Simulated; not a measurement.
## Run report: WN2 (charge +1), single-point calculation

WN2 (slab, 15 atoms in the cell, total charge +1), set up with DFT, PBE, plane waves, PAW.

The structure derives from an entry of the Crystallography Open Database.

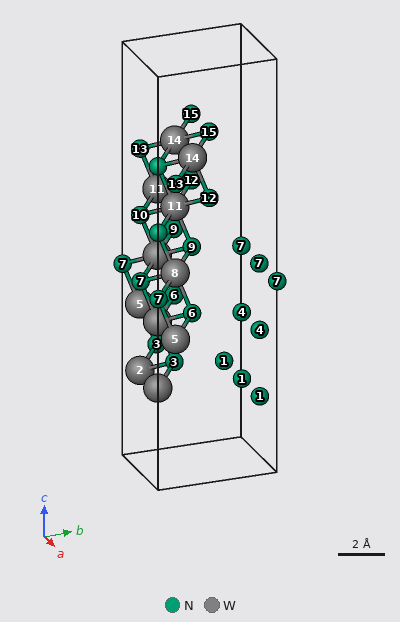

Fig. 1: The structure as given in the input (ball-and-stick view of the 2 × 1 repeat of the cell, with the vacuum cut short, seen slightly off an axis; atoms are numbered from 1 in the order of the input). Near neighbours in the crystal (not all of them lie inside the picture): N has 2 W at 2.03 Å; W has 5 N at 2.03 Å; N has 3 W at 2.03 Å; W has 6 N at 2.03 Å.

**What the run reported**

```json
{"quantity": "outcome", "value": "refused by the program"}
{"quantity": "hardware", "value": "4 threads of Arm Neoverse V1, 24 GiB of memory available, shared host"}
```

**What went wrong**

Settings chosen away from the usual ones: total_charge set to 1; scf.lower_state_search set to standard. The program refused the input: “efield: with total_charge ≠ 0 without external_charges — the saw-weighted dipole of a charged cell depends on the ramp position (the isolated-slab reference a dipole correction restores does not exist for a charged slab), so the field energy is ill-defined under the jellium convention …”

**The input**
```yaml
crystal:
  lattice:
    - [3.0178039253, 0.0, 0.0]
    - [-1.5089019626, 5.7837040115, 0.0]
    - [0.0, 0.0, 26.7439458249]
  atoms:
    - { symbol: "N", position: [0.9338284896, 0.8676569792, 0.2804373016] }
    - { symbol: W, position: [0.5340314092, 0.0680628183, 0.3067840984] }
    - { symbol: "N", position: [0.1342343288, 0.2684686575, 0.3331308953] }
    - { symbol: "N", position: [0.4678598987, 0.9357197975, 0.3770452523] }
    - { symbol: W, position: [0.0680628183, 0.1361256367, 0.4033920492] }
    - { symbol: "N", position: [0.6682657379, 0.3365314758, 0.4297388461] }
    - { symbol: "N", position: [0.0018913079, 0.0037826158, 0.4736532031] }
    - { symbol: W, position: [0.6020942275, 0.204188455, 0.5] }
    - { symbol: "N", position: [0.2022971471, 0.4045942942, 0.5263467969] }
    - { symbol: "N", position: [0.5359227171, 0.0718454342, 0.5702611539] }
    - { symbol: W, position: [0.1361256367, 0.2722512733, 0.5966079508] }
    - { symbol: "N", position: [0.7363285563, 0.4726571125, 0.6229547477] }
    - { symbol: "N", position: [0.0699541262, 0.1399082525, 0.6668691047] }
    - { symbol: W, position: [0.6701570458, 0.3403140917, 0.6932159016] }
    - { symbol: "N", position: [0.2703599654, 0.5407199308, 0.7195626984] }
basis:
  ecutwfc: 420
kpoints:
  mp_grid: { grid: [12, 6, 1] }
hamiltonian:
  xc: pbe
scf:
  occupations: { method: gaussian, width: 0.05 }
  lower_state_search: standard
output:
  forces: true
  eigenvalues: true
efield:
  axis: 3
  dipole_correction: true
  ramp_width: 0.04
total_charge: 1
```

Command:
```bash
dft run input.yaml --threads 4 --pin off --max-ram 10240MiB --backend cpu --events-out ev --progress --plain --runs-dir out
```

**What the program printed**
```
Error: efield: with total_charge ≠ 0 without external_charges — the saw-weighted dipole of a charged cell depends on the ramp position (the isolated-slab reference a dipole correction restores does not exist for a charged slab), so the field energy is ill-defined under the jellium convention; neutralise the cell or drop the efield: block, which crystal.periodic lets a charged slab do
```

Run time: the run behind this (15 atoms in its input) lasted 0.02 s of wall time on 4 threads of Arm Neoverse V1. The machine was shared, and the program was a development build.
